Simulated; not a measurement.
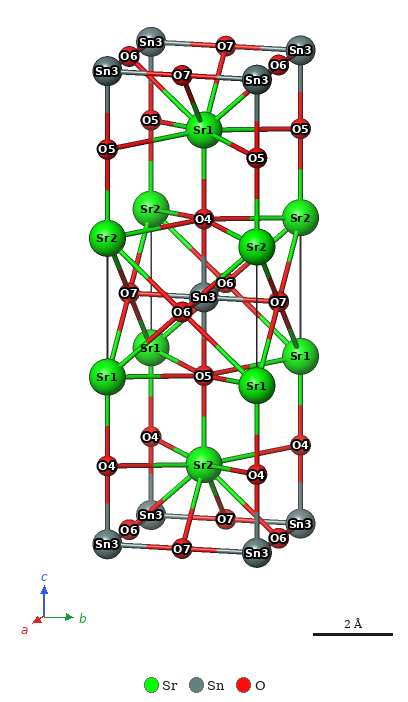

Figure 1. The structure as given in the input (ball-and-stick view of the cell 2 times as large as that of the calculation, set on its symmetry axes, seen slightly off an axis; atoms are numbered from 1 in the order of the input).

## Geometry relaxation, with input and output: Sr₂SnO₄ (part 1 of 2)

Sr₂SnO₄ (I4/mmm, 7 atoms in the cell), computed with DFT, PBE, plane waves, PAW, no spin polarisation.

The structure derives from an entry of the Crystallography Open Database. Figures and captions count atoms from 1; the log counts them from 0 in places.

### Log
```
basis.fft_grid_basis auto: the FFT boxes are laid along the combinations [[1, 0, 1], [0, 1, 1], [0, 0, 1]] of the cell's own vectors, 3.978, 3.978 and 6.776 Å long. The dense box has 27×27×48 points. Along the cell's own vectors, as sized, it would have 48×48×48, 3.16 times as many. Of the 16 symmetry operations that the crystal satisfies within crystal.symmetry.tolerance (time reversal apart; of a slab, those that keep its plane) the dense box along the cell's own vectors carries 16, and the one as laid loses 12 of those. basis.fft_grid_basis: typed keeps the cell's own vectors: state it where this run's energies or levels are differenced outside the engine with another run's, or held beside a run that keeps those vectors.
Engine: dft, aarch64-unknown-linux-gnu
Pseudopotentials: kind: paw
Pseudopotential: Sr, paw, valence charge 10, recommended cutoff 420 eV (normal), Sr.paw
Pseudopotential: Sn, paw, valence charge 14, recommended cutoff 420 eV (normal), Sn.paw
Pseudopotential: O, paw, valence charge 6, recommended cutoff 420 eV (normal), O.paw
Functional definition: PBE
  parameter kappa = 0.804
  parameter beta = 0.06672455060314922
  exchange = pbe_x(kappa = kappa, mu = beta*pi^2/3)
  correlation = pbe_c(beta = beta)
Crystal: 7 atoms, lattice volume = 97.544 Å³
Basis set: ecut = 420 eV, 1929 PW (Γ), FFT grids on a1+a3, a2+a3, a3, exchange–correlation on 54×54×96 points (8 copies of the dense FFT grid, shifted against one another)
Bands: 36, of which v1, the nominal top of the filled ones, is band 29 counted from 1 (28 counted from 0)
Symmetry: 16 space group operations
Space group: I4/mmm (ITA 139), of the structure as read, at distance tolerance 4.6e-5 Å
k-points: 13 of 64
Non-local potential: Sr, projectors of the file, l = 0: 3, l = 1: 2, l = 2: 2
Non-local potential: Sn, projectors of the file, l = 0: 2, l = 1: 2, l = 2: 2, l = 3: 2
Non-local potential: O, projectors of the file, l = 0: 2, l = 1: 2, l = 2: 1
PAW form: soft (Blöchl's): semilocal exchange-correlation on the pseudo side does not see the compensation charge
PAW one-centre angular grid: Sr, 110 points (default); XC on 64 Gauss nodes
PAW one-centre angular grid: Sn, 590 points (default); XC on 64 Gauss nodes
PAW one-centre angular grid: O, 110 points (default); XC on 64 Gauss nodes
Initial density: superposition of atomic densities (neutral atoms: chi_scale 0, normalization atom), corrected by the library's trained network
Initial wavefunctions: pseudopotential atomic-orbital guess
Functional: x = pbe(κ = 0.804, μ = 0.2195149727645171), c = pbe(β = 0.06672455060314922)
SCF iter   1: F=—  HF=-15388.654408 eV  |F-HF|=—  |Δ(HF+E_count)|=         —  Δρ=1.71e-3  dr2=2.57e-3  ethr=1.77e-3  ⟨swp⟩=6.0  Hψ=2092  notcnv=0  defer=58
preconditioner: auto → Resta (q_TF=auto, 2.502 Å⁻¹)  ε∞=3.5  [insulator: Δε(μ)=3.498 eV  Ē_g=17.400 eV  n_scr=32 (ndim 8)  ℏωp=27.6 eV  f_vac=0.018  ε∞_Penn≈3.5]
SCF iter   2: F=—  HF=-15388.655794 eV  |F-HF|=—  |Δ(HF+E_count)|=   1.39e-3  Δρ=8.88e-4  dr2=4.27e-4  ethr=4.42e-6  ⟨swp⟩=3.5  Hψ=1069  notcnv=0  defer=65
SCF iter   3: F=—  HF=-15388.655939 eV  |F-HF|=—  |Δ(HF+E_count)|=   1.45e-4  Δρ=3.82e-4  dr2=1.12e-4  ethr=7.36e-7  ⟨swp⟩=2.0  Hψ=706  notcnv=0  defer=65
SCF iter   4: F=—  HF=-15388.656034 eV  |F-HF|=—  |Δ(HF+E_count)|=   9.56e-5  Δρ=1.56e-4  dr2=2.05e-5  ethr=1.93e-7  ⟨swp⟩=3.0  Hψ=730  notcnv=0  defer=63
SCF iter   5: F=—  HF=-15388.656266 eV  |F-HF|=—  |Δ(HF+E_count)|=   2.31e-4  Δρ=4.66e-5  dr2=2.36e-6  ethr=3.53e-8  ⟨swp⟩=2.0  Hψ=690  notcnv=0  defer=57
SCF iter   6: F=—  HF=-15388.656267 eV  |F-HF|=—  |Δ(HF+E_count)|=   1.50e-6  Δρ=1.43e-5  dr2=1.99e-7  ethr=4.07e-9  ⟨swp⟩=2.7  Hψ=737  notcnv=0  defer=58
SCF iter   7: F=-15388.656268 eV  HF=-15388.656268 eV  |F-HF|=1.86e-8  |Δ(HF+E_count)|=   2.42e-7  Δρ=3.08e-6  dr2=1.19e-8  ethr=1.72e-10  ⟨swp⟩=16.3  Hψ=3127  notcnv=0
SCF 1 converged in 7 iterations: F = -15388.656268 eV  dr2 = 1.19e-8
  greatest PAW one-centre occupation: 0.997 electrons in one spin orbital (limit 2), on the Sn atom at site 2 (counted from 0), in its partial waves of l = 2
relax step   1: F+E_penalty+E_count = -15388.65626753 eV  Δ(F+E_penalty+E_count) = +0.000e0 eV  max|allowed force component| = 2.156e-1 eV/Å  Δτ_max = 0.0000 Å  P = +13.180 GPa  Ω = 97.544 Å³  fix = [volume]  reactions: volume +13.180 GPa  (7 SCF iters, dr2 threshold 1.00e-7 eV, accepted)
Initial density: handed on by an earlier stage of this run
Initial wavefunctions: those handed on with the density
iter 1 solved again at ethr=3.63e-6 eV; its pass at ethr=3.10e-3 eV (dr2=2.11e-3 eV) is discarded
SCF iter   1: F=—  HF=-15388.657237 eV  |F-HF|=—  |Δ(HF+E_count)|=         —  Δρ=1.64e-3  dr2=2.44e-3  ethr=3.63e-6  ⟨swp⟩=3.1  Hψ=1699  notcnv=0  defer=65
preconditioner: auto → Resta (q_TF=auto, 2.502 Å⁻¹)  ε∞=3.5  [insulator: Δε(μ)=3.417 eV  Ē_g=17.357 eV  n_scr=32 (ndim 8)  ℏωp=27.6 eV  f_vac=0.021  ε∞_Penn≈3.5]
SCF iter   2: F=—  HF=-15388.656763 eV  |F-HF|=—  |Δ(HF+E_count)|=   4.73e-4  Δρ=7.39e-4  dr2=3.73e-4  ethr=3.63e-6  ⟨swp⟩=2.2  Hψ=689  notcnv=0  defer=65
SCF iter   3: F=—  HF=-15388.656884 eV  |F-HF|=—  |Δ(HF+E_count)|=   1.21e-4  Δρ=3.39e-4  dr2=8.57e-5  ethr=6.43e-7  ⟨swp⟩=2.1  Hψ=653  notcnv=0  defer=64
SCF iter   4: F=—  HF=-15388.656874 eV  |F-HF|=—  |Δ(HF+E_count)|=   1.01e-5  Δρ=1.28e-4  dr2=1.25e-5  ethr=1.48e-7  ⟨swp⟩=2.5  Hψ=721  notcnv=0  defer=64
SCF iter   5: F=—  HF=-15388.656873 eV  |F-HF|=—  |Δ(HF+E_count)|=   1.31e-6  Δρ=4.23e-5  dr2=1.58e-6  ethr=2.16e-8  ⟨swp⟩=2.2  Hψ=749  notcnv=0  defer=64
SCF iter   6: F=-15388.656873 eV  HF=-15388.656872 eV  |F-HF|=2.17e-8  |Δ(HF+E_count)|=   1.89e-7  Δρ=7.68e-6  dr2=6.12e-8  ethr=1.21e-9  ⟨swp⟩=13.2  Hψ=2864  notcnv=0
SCF 2 converged in 6 iterations: F = -15388.656873 eV  dr2 = 6.12e-8
relax step   2: F+E_penalty+E_count = -15388.65687250 eV  Δ(F+E_penalty+E_count) = -6.050e-4 eV  max|allowed force component| = 1.365e-1 eV/Å  Δτ_max = 0.0120 Å  P = +12.932 GPa  Ω = 97.544 Å³  energy of the carried Pulay correction = +3.006e-15 eV  fix = [volume]  reactions: volume +12.932 GPa  (6 SCF iters, dr2 threshold 7.00e-7 eV, accepted)
iter 1 solved again at ethr=1.62e-6 eV; its pass at ethr=3.10e-3 eV (dr2=9.40e-4 eV) is discarded
SCF iter   1: F=—  HF=-15388.658441 eV  |F-HF|=—  |Δ(HF+E_count)|=         —  Δρ=9.01e-4  dr2=1.19e-3  ethr=1.62e-6  ⟨swp⟩=3.5  Hψ=2052  notcnv=0  defer=65
preconditioner: auto → Resta (q_TF=auto, 2.502 Å⁻¹)  ε∞=3.5  [insulator: Δε(μ)=3.464 eV  Ē_g=17.348 eV  n_scr=32 (ndim 8)  ℏωp=27.6 eV  f_vac=0.020  ε∞_Penn≈3.5]
SCF iter   2: F=—  HF=-15388.658184 eV  |F-HF|=—  |Δ(HF+E_count)|=   2.56e-4  Δρ=4.38e-4  dr2=1.84e-4  ethr=1.62e-6  ⟨swp⟩=2.0  Hψ=684  notcnv=0  defer=65
SCF iter   3: F=—  HF=-15388.658341 eV  |F-HF|=—  |Δ(HF+E_count)|=   1.57e-4  Δρ=1.90e-4  dr2=4.84e-5  ethr=3.18e-7  ⟨swp⟩=2.0  Hψ=703  notcnv=0  defer=62
SCF iter   4: F=—  HF=-15388.658329 eV  |F-HF|=—  |Δ(HF+E_count)|=   1.20e-5  Δρ=5.29e-5  dr2=2.39e-6  ethr=8.34e-8  ⟨swp⟩=2.1  Hψ=667  notcnv=0  defer=64
SCF iter   5: F=-15388.658329 eV  HF=-15388.658329 eV  |F-HF|=3.94e-8  |Δ(HF+E_count)|=   4.42e-7  Δρ=1.19e-5  dr2=1.06e-7  ethr=1.21e-9  ⟨swp⟩=12.5  Hψ=3014  notcnv=0
SCF 3 converged in 5 iterations: F = -15388.658329 eV  dr2 = 1.06e-7
relax step   3: F+E_penalty+E_count = -15388.65832895 eV  Δ(F+E_penalty+E_count) = -1.456e-3 eV  max|allowed force component| = 3.307e-2 eV/Å  Δτ_max = 0.0073 Å  P = +12.991 GPa  Ω = 97.544 Å³  energy of the carried Pulay correction = +2.338e-15 eV  fix = [volume]  reactions: volume +12.991 GPa  (5 SCF iters, dr2 threshold 7.00e-7 eV, accepted)
iter 1 solved again at ethr=2.01e-7 eV; its pass at ethr=3.10e-3 eV (dr2=1.16e-4 eV) is discarded
SCF iter   1: F=—  HF=-15388.658349 eV  |F-HF|=—  |Δ(HF+E_count)|=         —  Δρ=2.51e-4  dr2=1.49e-4  ethr=2.01e-7  ⟨swp⟩=3.0  Hψ=1999  notcnv=0  defer=65
preconditioner: auto → Resta (q_TF=auto, 2.502 Å⁻¹)  ε∞=3.5  [insulator: Δε(μ)=3.460 eV  Ē_g=17.346 eV  n_scr=32 (ndim 8)  ℏωp=27.6 eV  f_vac=0.020  ε∞_Penn≈3.5]
SCF iter   2: F=—  HF=-15388.658314 eV  |F-HF|=—  |Δ(HF+E_count)|=   3.44e-5  Δρ=1.30e-4  dr2=2.70e-5  ethr=2.01e-7  ⟨swp⟩=2.0  Hψ=665  notcnv=0  defer=60
SCF iter   3: F=—  HF=-15388.658520 eV  |F-HF|=—  |Δ(HF+E_count)|=   2.06e-4  Δρ=8.12e-5  dr2=8.44e-6  ethr=4.65e-8  ⟨swp⟩=2.0  Hψ=702  notcnv=0  defer=33
SCF iter   4: F=—  HF=-15388.658518 eV  |F-HF|=—  |Δ(HF+E_count)|=   1.91e-6  Δρ=2.27e-5  dr2=5.03e-7  ethr=1.46e-8  ⟨swp⟩=2.0  Hψ=562  notcnv=0  defer=33
SCF iter   5: F=-15388.658518 eV  HF=-15388.658518 eV  |F-HF|=3.54e-8  |Δ(HF+E_count)|=   8.82e-8  Δρ=9.36e-6  dr2=6.27e-8  ethr=1.90e-10  ⟨swp⟩=11.2  Hψ=2917  notcnv=0
SCF 4 converged in 5 iterations: F = -15388.658518 eV  dr2 = 6.27e-8
relax step   4: F+E_penalty+E_count = -15388.65851812 eV  Δ(F+E_penalty+E_count) = -1.892e-4 eV  max|allowed force component| = 1.763e-2 eV/Å  Δτ_max = 0.0025 Å  P = +12.972 GPa  Ω = 97.544 Å³  energy of the carried Pulay correction = -3.896e-16 eV  fix = [volume]  reactions: volume +12.972 GPa  (5 SCF iters, dr2 threshold 1.10e-7 eV, accepted)
iter 1 solved again at ethr=2.73e-8 eV; its pass at ethr=3.10e-3 eV (dr2=1.58e-5 eV) is discarded
SCF iter   1: F=—  HF=-15388.658331 eV  |F-HF|=—  |Δ(HF+E_count)|=         —  Δρ=1.24e-4  dr2=1.33e-5  ethr=2.73e-8  ⟨swp⟩=3.0  Hψ=2090  notcnv=0  defer=48
preconditioner: auto → Resta (q_TF=auto, 2.502 Å⁻¹)  ε∞=3.5  [insulator: Δε(μ)=3.455 eV  Ē_g=17.348 eV  n_scr=32 (ndim 8)  ℏωp=27.6 eV  f_vac=0.020  ε∞_Penn≈3.5]
SCF iter   2: F=—  HF=-15388.658536 eV  |F-HF|=—  |Δ(HF+E_count)|=   2.06e-4  Δρ=5.10e-5  dr2=4.33e-6  ethr=2.29e-8  ⟨swp⟩=2.0  Hψ=703  notcnv=0  defer=49
SCF iter   3: F=—  HF=-15388.658536 eV  |F-HF|=—  |Δ(HF+E_count)|=   8.53e-7  Δρ=3.58e-5  dr2=1.35e-6  ethr=7.47e-9  ⟨swp⟩=2.0  Hψ=533  notcnv=0  defer=49
SCF iter   4: F=-15388.658535 eV  HF=-15388.658535 eV  |F-HF|=8.83e-9  |Δ(HF+E_count)|=   2.52e-7  Δρ=6.56e-6  dr2=2.89e-8  ethr=7.06e-11  ⟨swp⟩=9.2  Hψ=3158  notcnv=0
SCF 5 converged in 4 iterations: F = -15388.658535 eV  dr2 = 2.89e-8
relax step   5: F+E_penalty+E_count = -15388.65853537 eV  Δ(F+E_penalty+E_count) = -1.725e-5 eV  max|allowed force component| = 1.554e-2 eV/Å  Δτ_max = 0.0002 Å  P = +12.955 GPa  Ω = 97.544 Å³  energy of the carried Pulay correction = -5.566e-17 eV  fix = [volume]  reactions: volume +12.955 GPa  (4 SCF iters, dr2 threshold 4.09e-8 eV, accepted)
iter 1 solved again at ethr=1.62e-8 eV; its pass at ethr=3.10e-3 eV (dr2=9.40e-6 eV) is discarded
SCF iter   1: F=—  HF=-15388.658352 eV  |F-HF|=—  |Δ(HF+E_count)|=         —  Δρ=9.15e-5  dr2=1.08e-5  ethr=1.62e-8  ⟨swp⟩=3.1  Hψ=1969  notcnv=0  defer=42
SCF iter   2: F=—  HF=-15388.658559 eV  |F-HF|=—  |Δ(HF+E_count)|=   2.06e-4  Δρ=3.99e-5  dr2=1.64e-6  ethr=1.62e-8  ⟨swp⟩=2.1  Hψ=681  notcnv=0  defer=42
SCF iter   3: F=—  HF=-15388.658558 eV  |F-HF|=—  |Δ(HF+E_count)|=   4.12e-7  Δρ=2.10e-5  dr2=4.50e-7  ethr=2.83e-9  ⟨swp⟩=2.2  Hψ=634  notcnv=0  defer=42
SCF iter   4: F=—  HF=-15388.658558 eV  |F-HF|=—  |Δ(HF+E_count)|=   9.00e-8  Δρ=5.03e-6  dr2=1.61e-8  ethr=7.76e-10  ⟨swp⟩=2.0  Hψ=596  notcnv=0  defer=42
SCF iter   5: F=-15388.658558 eV  HF=-15388.658558 eV  |F-HF|=1.66e-9  |Δ(HF+E_count)|=   2.93e-9  Δρ=2.43e-6  dr2=4.08e-9  ethr=2.60e-11  ⟨swp⟩=10.2  Hψ=2696  notcnv=0
SCF 6 converged in 5 iterations: F = -15388.658558 eV  dr2 = 4.08e-9
relax step   6: F+E_penalty+E_count = -15388.65855828 eV  Δ(F+E_penalty+E_count) = -2.291e-5 eV  max|allowed force component| = 3.067e-3 eV/Å  Δτ_max = 0.0007 Å  P = +12.950 GPa  Ω = 97.544 Å³  energy of the carried Pulay correction = -2.226e-16 eV  fix = [volume]  reactions: volume +12.950 GPa  (5 SCF iters, dr2 threshold 1.51e-8 eV, accepted)
Initial wavefunctions: pseudopotential atomic-orbital guess (no wavefunctions were taken with the density)
iter 1 solved again at ethr=2.10e-7 eV; its pass at ethr=3.10e-3 eV (dr2=1.22e-4 eV) is discarded
SCF iter   1: F=—  HF=-15388.658295 eV  |F-HF|=—  |Δ(HF+E_count)|=         —  Δρ=1.75e-5  dr2=4.70e-8  ethr=2.10e-7  ⟨swp⟩=4.2  Hψ=3482  notcnv=0  defer=65
eigensolver tolerance schedule: the retry pair's looser diagonalisation over-reported the residual by 2591.49 of it (diagonalisation noise at 0.21 of the residual, at the tolerance the schedule requests for it); recorded, not acted on — ethr = c·dr2/N_el stays at c = 1.0e-1
preconditioner: auto → Resta (q_TF=auto, 2.502 Å⁻¹)  ε∞=3.5  [insulator: Δε(μ)=3.454 eV  Ē_g=17.413 eV  n_scr=32 (ndim 8)  ℏωp=27.6 eV  f_vac=0.020  ε∞_Penn≈3.5]
SCF iter   2: F=—  HF=-15388.658511 eV  |F-HF|=—  |Δ(HF+E_count)|=   2.16e-4  Δρ=9.54e-6  dr2=1.93e-8  ethr=8.10e-11  ⟨swp⟩=3.6  Hψ=1173  notcnv=0  defer=64
SCF iter   3: F=—  HF=-15388.658511 eV  |F-HF|=—  |Δ(HF+E_count)|=   3.52e-8  Δρ=4.24e-6  dr2=3.41e-9  ethr=3.32e-11  ⟨swp⟩=2.0  Hψ=693  notcnv=0  defer=64
SCF iter   4: F=—  HF=-15388.658511 eV  |F-HF|=—  |Δ(HF+E_count)|=   9.43e-9  Δρ=8.69e-7  dr2=3.01e-10  ethr=5.88e-12  ⟨swp⟩=2.0  Hψ=721  notcnv=0  defer=64
SCF iter   5: F=-15388.658511 eV  HF=-15388.658511 eV  |F-HF|=1.09e-11  |Δ(HF+E_count)|=  3.77e-10  Δρ=2.57e-7  dr2=5.04e-11  ethr=1.00e-12  ⟨swp⟩=16.1  Hψ=2966  notcnv=0
SCF 7 converged in 5 iterations: F = -15388.658511 eV  dr2 = 5.04e-11
relax step   7: F+E_penalty+E_count = -15388.65851075 eV  Δ(F+E_penalty+E_count) = +4.753e-5 eV  max|allowed force component| = 3.236e-3 eV/Å  Δτ_max = 0.0000 Å  P = +12.951 GPa  Ω = 97.544 Å³  fix = [volume]  reactions: volume +12.951 GPa  stress off target by 2.53e-2 GPa on what of the cell is left free  SCF on the basis re-selected at this cell (its energy is not comparable with the rows above)  (5 SCF iters)
```

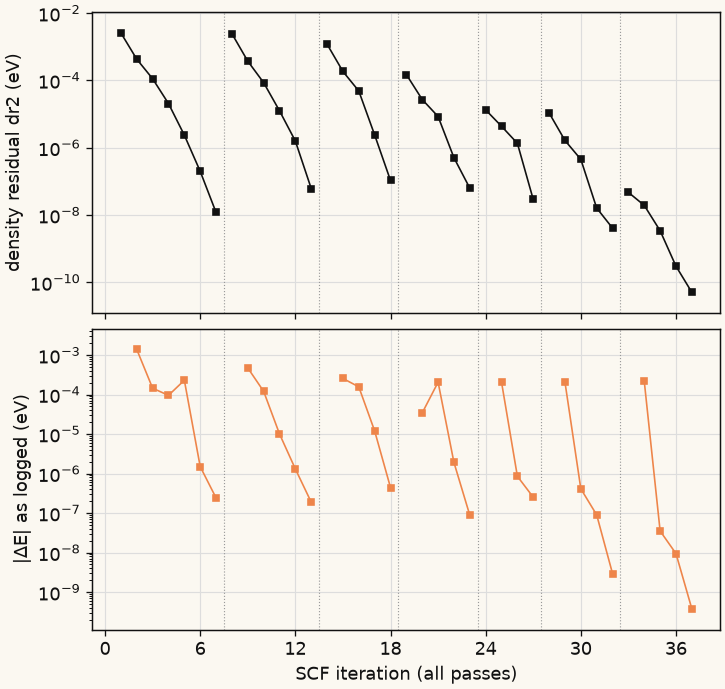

Figure 2. Convergence of the self-consistent field: density residual dr2 and size of the energy change against the SCF iteration. The dotted lines part the SCF passes of the relaxation: geometry steps, rejected trials and re-solves on a re-selected basis. The 7 passes take 4 to 7 iterations each, 37 in all.

The PBE fixed-volume relaxation behind this (7 atoms in its input) took 24 s on one thread of Arm Neoverse V1, with a peak memory of 0.36 GiB. The command was `dft run input.yaml --threads 1 --pin off --max-ram 2560MiB --backend cpu --events-out ev --progress --plain --runs-dir out`. The host was shared, so the time is rough. The program was a development build.
